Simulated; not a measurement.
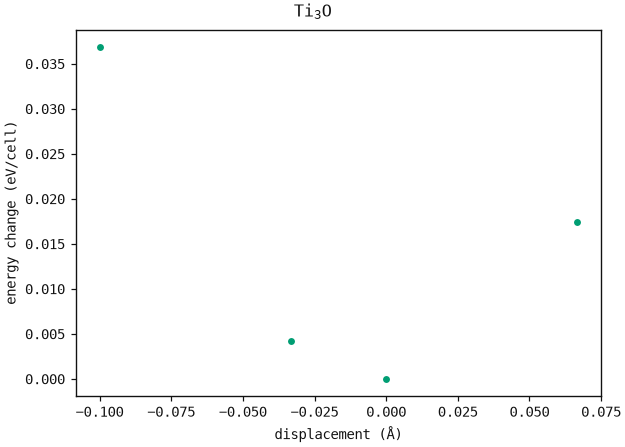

The picture above shows the energy change against displacement for Ti₃O, space group P6_3/mcm (No. 193).

The given structure:
```xyz
8
Lattice="5.0655 0.0000 0.0000 -2.5327 4.3868 0.0000 0.0000 0.0000 4.8458" Properties=species:S:1:pos:R:3 pbc="T T T"
Ti   -1.6990    2.9428    3.6344
Ti   -0.8337    1.4441    1.2115
Ti    3.3980    0.0000    3.6344
Ti    1.6990    2.9428    1.2115
Ti    0.8337    1.4441    3.6344
Ti    1.6675    0.0000    1.2115
O     0.0000    0.0000    2.4229
O     0.0000    0.0000    0.0000
```

Computed with an electronic-structure code: one atom of a crystal moved along a line, all else fixed, by plane-wave density functional theory with PAW datasets, free energies less that of the undisturbed cell; scalar-relativistic. Level: PBEsol, no spin polarisation.

- wave cutoff: 420 eV
- k mesh: 12×12×8
- occupations: Gaussian
- smearing width: 0.15 eV
- k shift: (0, 0, 0) (mesh steps)
- start: relaxed
- moved atom: 1
- direction: (0.5774, 0.5774, 0.5774) (Cartesian unit vector)

> Is the given structure stable along this path?

Yes: the energy rises on both sides of the starting structure, which is therefore a minimum along this path.

Note: no spin polarisation, a magnetic state may lie lower.

Time and hardware: 4 of the runs behind this (PBEsol single point; inputs of 8 atoms) took 12 s to 1.9 min of wall time each, on 2 threads of AMD EPYC 7R43 (Zen 3). Launch command: `dft run input.yaml --threads 2 --pin off --max-ram 5120MiB --backend cpu --events-out ev --progress --plain --runs-dir out`. The hosts were shared, and the program was a development build.
